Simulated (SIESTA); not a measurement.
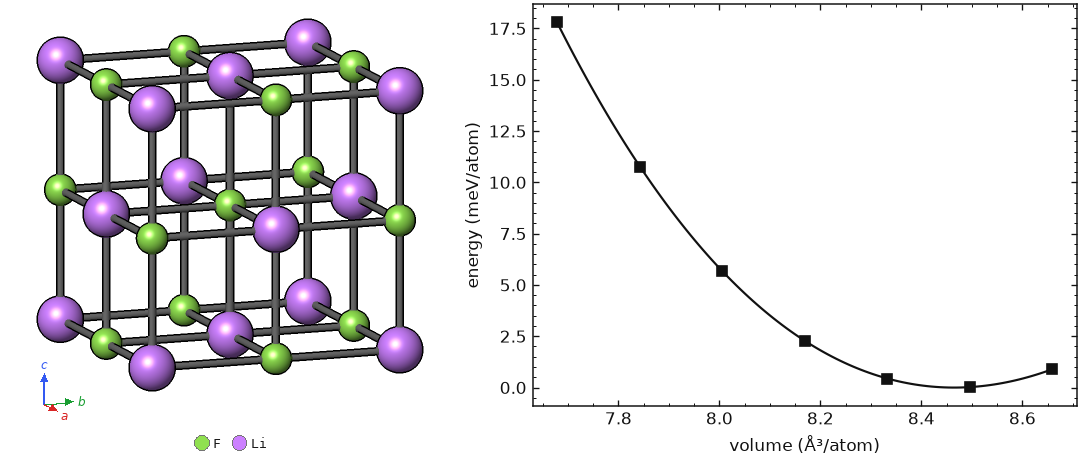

The plot gives the computed energy against volume for LiF, space group Fm-3m (No. 225). The conventional cell is drawn beside the plot.

The given structure:
```
F Li
1.0
     0.00000    2.01400    2.01400
     2.01400    0.00000    2.01400
     2.01400    2.01400    0.00000
F Li
1 1
Direct
  0.50000 0.50000 0.50000
  0.00000 0.00000 0.00000
```

Calculation (SIESTA 5.4.2): DFT in numerical atomic orbitals with pseudopotentials, no spin polarisation; energies at scaled volumes of the given cell, shape and fractions fixed, counted from the fit's minimum, third-order Birch-Murnaghan fit. Level: PBE.

- k mesh: 11×11×11
- occupations: Fermi–Dirac
- smearing width: 0.05 eV
- potentials: PseudoDojo 0.4 standard, converted to PSML, two zetas on semicore shells
- program settings: basis DZP, mesh cutoff 800 Ry

From this curve and the settings, what does the calculation give for the pressure at the same points?

The pressure falls from 7.96 GPa at volume 7.6790 Å³/atom to −1.54 GPa at 8.6593 Å³/atom, and changes sign near 8.48 Å³/atom.

```csv
volume (Å³/atom),pressure (GPa)
7.6790,7.96
7.8424,5.89
8.0058,4.13
8.1692,2.61
8.3326,1.14
8.4959,-0.13
8.6593,-1.54
```

Limits of the calculation: mulliken charges mean little with such far-reaching orbitals.

Time and hardware: the PBE equation of state behind this (2 atoms in its input) took 4 min of wall time on one thread of Intel Xeon 6975P-C (Granite Rapids). The host was shared with other jobs.
